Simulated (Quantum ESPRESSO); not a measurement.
**Energy of EuN along an even scaling of the cell**

System: EuN (2 atoms in the cell).
Method: Kohn-Sham DFT of a periodic cell, PBE, SSSP 1.3 efficiency PBE, spin-polarised (Quantum ESPRESSO 7.5).

The 7 runs differ only in the geometry, by an even scaling of the cell at fixed fractional positions. The structure derives from an entry of the Crystallography Open Database.

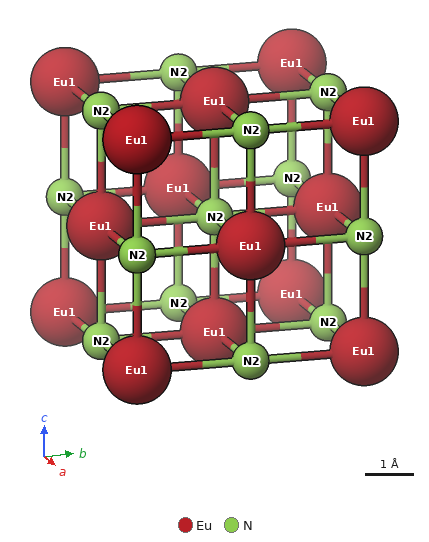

Figure 1. The structure of run 4 (ball-and-stick view of the cell 4 times as large as that of the calculation, set on its symmetry axes, seen slightly off an axis; atoms are numbered from 1 in the order of the input).

**Input of run 4**
```
&CONTROL
  calculation = 'scf'
  prefix = 'pwscf'
  outdir = './tmp'
  pseudo_dir = './pseudo'
  tprnfor = .true.
  tstress = .true.
  disk_io = 'nowf'
/
&SYSTEM
  ibrav = 0
  nat = 2
  ntyp = 2
  ecutwfc = 60
  ecutrho = 480
  nbnd = 21
  occupations = 'smearing'
  smearing = 'fd'
  degauss = 0.00367493
  nspin = 2
  starting_magnetization(1) = 0.4118
  starting_magnetization(2) = 0
/
&ELECTRONS
  conv_thr = 4d-10
  electron_maxstep = 120
  mixing_beta = 0.3
/
ATOMIC_SPECIES
Eu   151.9640 Eu.paw.z_17.atompaw.wentzcovitch.v1.2.upf
N     14.0070 N.pbe-n-radius_5.UPF
CELL_PARAMETERS angstrom
   0.0000000000    2.5070000000    2.5070000000
   2.5070000000    0.0000000000    2.5070000000
   2.5070000000    2.5070000000    0.0000000000
ATOMIC_POSITIONS crystal
Eu     0.0000000000    0.0000000000    0.0000000000
N      0.5000000000    0.5000000000    0.5000000000
K_POINTS automatic
9 9 9 0 0 0
```

Command:
```bash
OMP_NUM_THREADS=1 pw.x -in pw.in > pw.out
```

Run 3 differs from it as follows:
```diff
-   0.0000000000    2.5070000000    2.5070000000
-   2.5070000000    0.0000000000    2.5070000000
-   2.5070000000    2.5070000000    0.0000000000
+   0.0000000000    2.4901739897    2.4901739897
+   2.4901739897    0.0000000000    2.4901739897
+   2.4901739897    2.4901739897    0.0000000000
```

**Results, with one run withheld**

```tsv
run	volume per atom (Å³)	free energy per atom, from the lowest run given (meV)	pressure (GPa)
1	14.811	43.73	11.73
2	15.126	23.82	8.26
3	15.441	?	?
4	15.757	2.56	2.38
5	16.072	0.00	−0.04
6	16.387	2.04	−2.30
7	16.702	8.26	−4.31
```

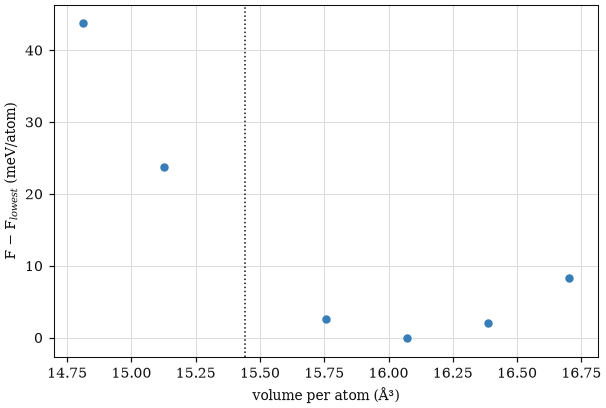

Figure 2. Free energy per atom of the runs given; the dotted line marks run 3.

Estimate the energy of run 3 from the others.

A cubic polynomial in V^(−2/3) (the Birch–Murnaghan form), fitted to the 6 runs given, misses them by at most 0.01 meV per atom. With x = V^(−2/3) − 0.15891 Å⁻², it reads F = 2.1189 + 2168.6 x + 5.5355e+05 x² + 8.9572e+05 x³ (meV per atom). At run 3 it gives 10.32 meV per atom, and the run itself gives 10.30. The slope of the fit gives a pressure −dF/dV of 5.35 GPa there, and the run prints 5.20 GPa. The two needn't agree exactly: the fit is approximate, and the printed stress carries an error of its own. The fit has its minimum at 16.084 Å³ per atom, where V d²F/dV² gives 120 GPa: the bulk modulus at this level, since symmetry fixes the shape and the positions.

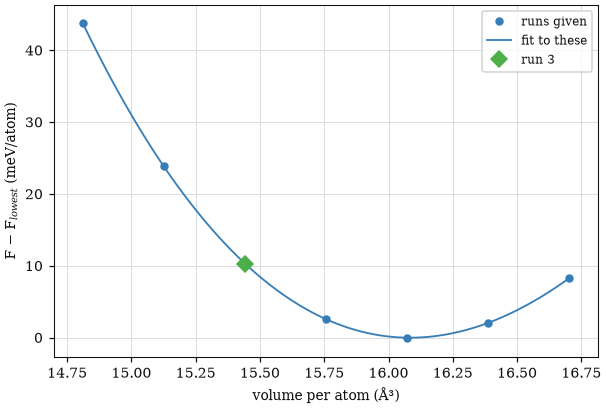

Figure 3. The fit and the withheld run.

**Some lines of the output (run 3)**
```
[...]
     total energy              =    -662.87525509 Ry
     total energy              =    -662.87865855 Ry
     total energy              =    -662.87900999 Ry
     total energy              =    -662.87906269 Ry
     total energy              =    -662.87906865 Ry
     total energy              =    -662.87906950 Ry
     total energy              =    -662.87906964 Ry
     total energy              =    -662.87906972 Ry
     total energy              =    -662.87906970 Ry
     the Fermi energy is    14.0572 ev
!    total energy              =    -662.87906972 Ry
     The total energy is F=E-TS. E is the sum of the following terms:
     Computing stress (Cartesian axis) and pressure
          total   stress  (Ry/bohr**3)                   (kbar)     P=       51.95
```

Timing: 7 timed runs behind this (PBE single point; inputs of 2 atoms) needed 89 s to 1.8 min of wall time each (median 98 s), on one thread of Arm Neoverse V2. The hosts were shared with other jobs, which can slow a run.
